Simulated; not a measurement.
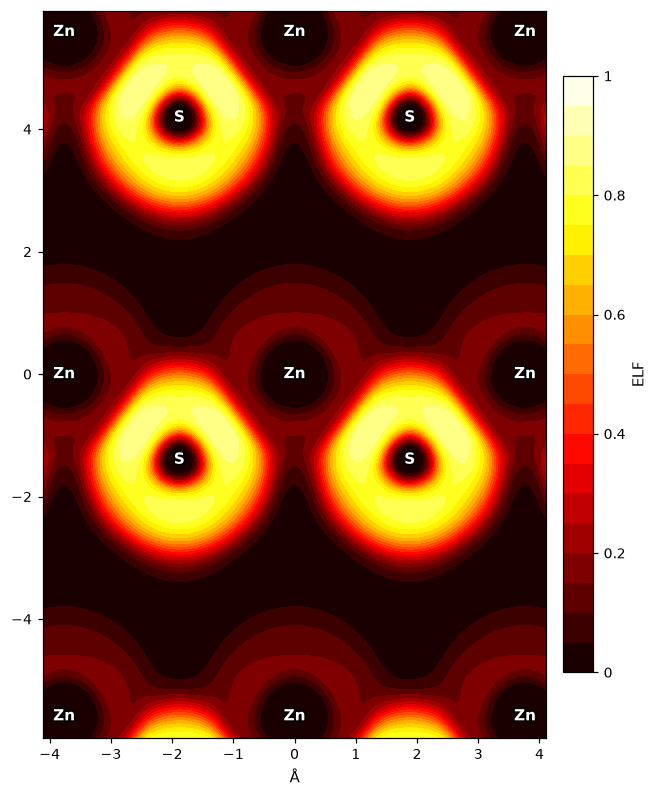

ZnS. Electron localisation function on the (010) plane of the conventional cell.

Space group I-4m2.

These are results of DFT r2SCAN, scalar-relativistic, plane waves, PAW, not measurements.

In a PAW calculation such maps are meaningful between the atoms, not at the nuclei.

The calculation's input:

```
crystal:
  lattice:
    - [0.0, 2.6610189833, 2.7940699324]
    - [2.6610189833, 0.0, 2.7940699324]
    - [2.6610189833, 2.6610189833, 0.0]
  atoms:
    - { symbol: Zn, position: [0.0, 0.0, 0.0] }
    - { symbol: S, position: [0.75, 0.75, 0.75] }
basis:
  ecutwfc: 500
kpoints:
  mp_grid: { grid: [8, 8, 8] }
hamiltonian:
  xc: r2scan
scf:
  occupations: { method: gaussian, width: 0.05 }
output:
  forces: true
  stress: true
  eigenvalues: true
  write_density: true
  write_potential: true
  elf: true
  volumetric_format: npy
```

Run with:

```sh
dft run input.yaml --threads 1 --pin off --max-ram 2560MiB --backend cpu --events-out ev --progress --plain --runs-dir out
```

Below, planes, directions and counts refer to the conventional cell (a = 3.76 Å, b = 3.76 Å, c = 5.59 Å, α = 90.00°, β = 90.00°, γ = 90.00°).

Interpret the plot.

Answer.
- The section cuts through Zn and S sites.
- Zn–S (2.34 Å): the ELF peaks at about 0.90 in the valence shell of S, 0.8 Å from its nucleus, and is about 0.60 at the midpoint.

Does the calculation make it a metal, or give it a gap?

Answer. It is gapped, with a Kohn–Sham gap of 2.6 eV on the k-point mesh (the band edges may lie off the mesh, which would make the gap smaller).

Cost: the r2SCAN single point behind this (2 atoms in its input) needed 18 s (wall time) on one thread of Intel Xeon at 2.5 GHz (Skylake/Cascade Lake), with a peak memory of 0.48 GiB. The host was shared, so the time is rough. The program was a development build.
